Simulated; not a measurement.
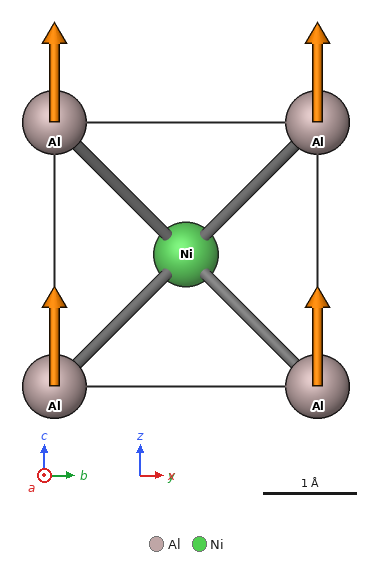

Energy scan for a crystal of AlNi (P4/mmm), in which the whole Al sublattice is shifted rigidly, along Cartesian [0 0 1], all else fixed. The picture shows the reference cell. The orange arrows give the direction of positive displacement. Style: ball-and-stick. Shown: the cell of the calculation, along the a axis.

Computed with DFT PBEsol, scalar-relativistic, plane waves, PAW. (plane-wave cutoff 420 eV; k-point mesh 20 × 20 × 20; occupations gaussian; smearing width 0.15 eV; no spin polarisation). Energies (free energies at the smearing named) are counted from the relaxed crystal.

```xyz
2
Lattice="2.0213 -2.0213 0.0000 2.0213 2.0213 0.0000 0.0000 0.0000 2.8694" Properties=species:S:1:pos:R:3 pbc="T T T"
Al    0.0000    0.0000    0.0000
Ni    2.0213    0.0000    1.4347
```

Give the energy at each point (the displacement: −0.3000, −0.2250, −0.1500, −0.0750, 0.0000, 0.0375, 0.0750, 0.1125, 0.1500, 0.1875, 0.2250, 0.2625, 0.3000 Å).

```csv
displacement (Å),E − E(ref) (meV/cell)
−0.3000,279.8
−0.2250,157.5
−0.1500,70.0
−0.0750,17.5
0.0000,0.0
0.0375,4.4
0.0750,17.5
0.1125,39.4
0.1500,70.0
0.1875,109.3
0.2250,157.5
0.2625,214.3
0.3000,279.8
```

Points that are alike by symmetry were computed once.

Of the computed points the lowest is at the displacement 0.00 Å, 0.0 meV/cell. The end points stand at 279.8 meV/cell (−0.30 Å) and 279.8 meV/cell (0.30 Å). A fit over the points gives a curvature at zero of about 6.2 eV/Å² per cell. The well is symmetric. At the highest point the shortest interatomic distance is 2.32 Å, against 2.48 Å in the reference. The distortion takes the space group from P4/mmm to P4mm.

Timing: 9 of the runs behind this (PBEsol single point; inputs of 2 atoms) took 9.7 to 21 s of wall time each (median 15 s), on one thread of Intel Xeon 6975P-C (Granite Rapids). Launch command: `dft run input.yaml --threads 1 --pin off --max-ram 2560MiB --backend cpu --events-out ev --progress --plain --runs-dir out`. The hosts were shared, so the times are rough. The program was a development build.
